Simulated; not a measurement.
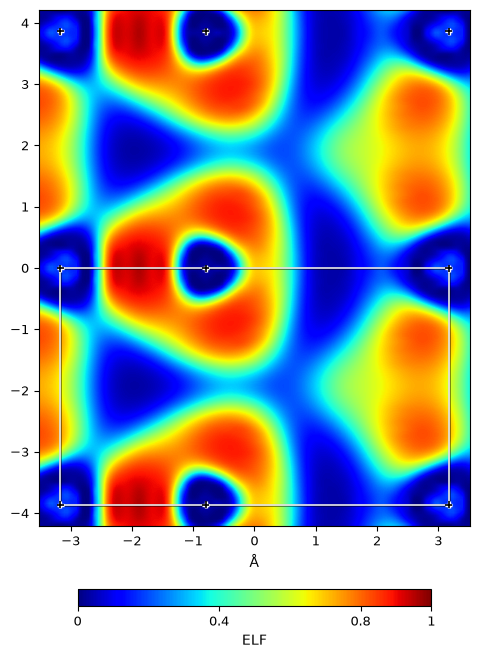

The ELF on a plane through atoms (crosses mark nuclei in the plane).

All numbers below come from DFT PBEsol, scalar-relativistic, plane waves, PAW.

Candidates:
A. Al₁₆P₁₆H (cell charge −1, with a compensating background) (cell with a defect), a = 7.72 Å, b = 7.72 Å, c = 12.68 Å, α = 90.00°, β = 90.00°, γ = 120.00°. 
B. AlP, a = 3.86 Å, b = 3.86 Å, c = 6.34 Å, α = 90.00°, β = 90.00°, γ = 120.00°. Space group P6₃mc; a cell that goes back to a database of computed crystals (as listed there, or changed since), not necessarily the ambient phase.

Q: Which candidate gave the map?

A: Candidate B: AlP on the (11̄0) plane of the conventional cell, which holds Al and P. Al–P (2.38 Å): the ELF peaks at about 0.95 between the atoms; localised, covalent bonding.

Cost: of two timed runs behind this, the shorter needed 9.2 s of wall time and the longer 74 s, on 4 threads of Intel Xeon Platinum 8259CL (Skylake/Cascade Lake) or Intel Xeon Platinum 8488C (Sapphire Rapids). Shared hosts; development build.
